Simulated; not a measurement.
```
CELL_PARAMETERS angstrom
2.96226 0.00000 0.00000
0.00000 3.30205 0.00000
0.00000 0.00000 4.70842
ATOMIC_POSITIONS crystal
Ni 0.50000 0.50000 0.34250
Ni 0.00000 0.00000 0.65750
Si 0.50000 0.50000 0.84314
Si 0.00000 0.00000 0.15686
```

Space group Pmmn; a cell that goes back to a database of computed crystals (as listed there, or changed since), not necessarily the ambient phase; computed pressure about 11 GPa in this cell; the program warned that a starting moment wasn't kept; spin-polarised, but the moments vanished.

The calculation used an electronic-structure code, Kohn-Sham DFT of a periodic cell, BLYP, built-in PAW.

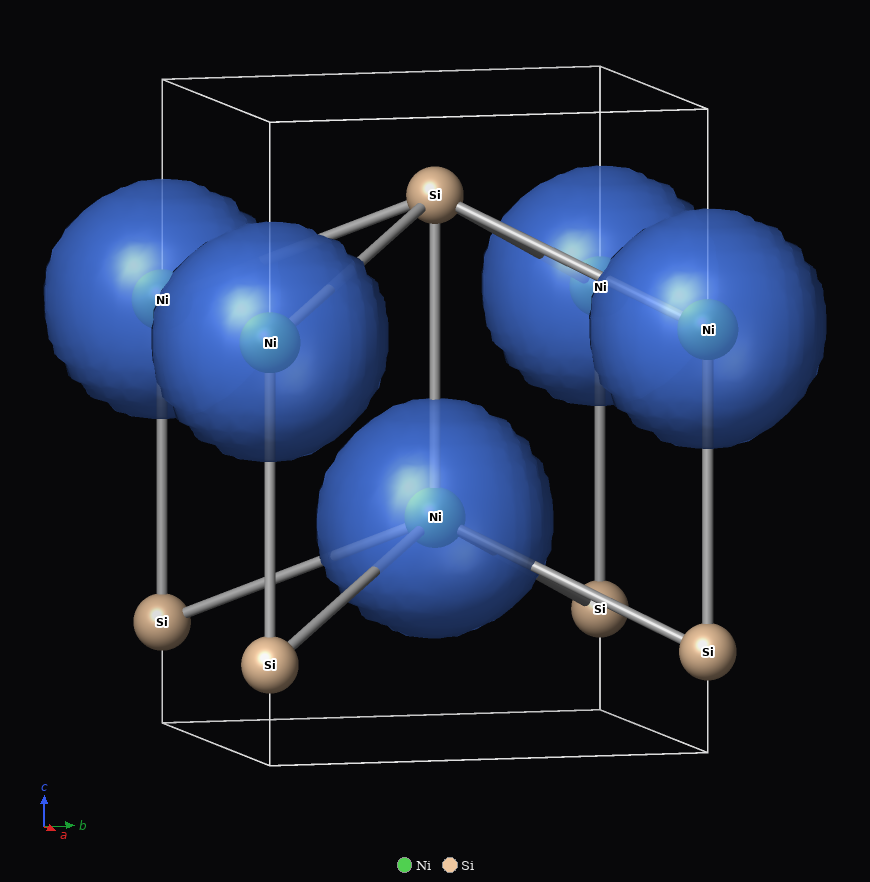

SiNi. Isosurface of the valence electron density at 0.8 e/Å³ (blue), seen slightly off an axis. Sticks mark near contacts.

Core electrons are frozen (PAW), and the valence fields are smoothed inside the atomic spheres.

### How is the density connected at this value?

At this value the density breaks into separate islands; it holds about 70 % of the electrons treated as valence (semicore included). It bridges none of the near contacts. It is pinched off along the shortest Si–Ni (2.35 Å) contacts. On the grid the lowest density along these lines, outside the cores, is 0.47 e/Å³ (Si–Ni, 2.35 Å).

### Metal or insulator at this level of theory?

It is gapless in this calculation (a metal or semimetal).

Timing: the BLYP single point behind this (4 atoms in its input) needed 13 s of wall time on 2 threads of Arm Neoverse V1, with a peak memory of 0.49 GiB. Launch command: `dft run input.yaml --threads 2 --pin off --max-ram 5632MiB --backend cpu --events-out ev --progress --plain --runs-dir out`. The host was shared with other jobs. The program was a development build.
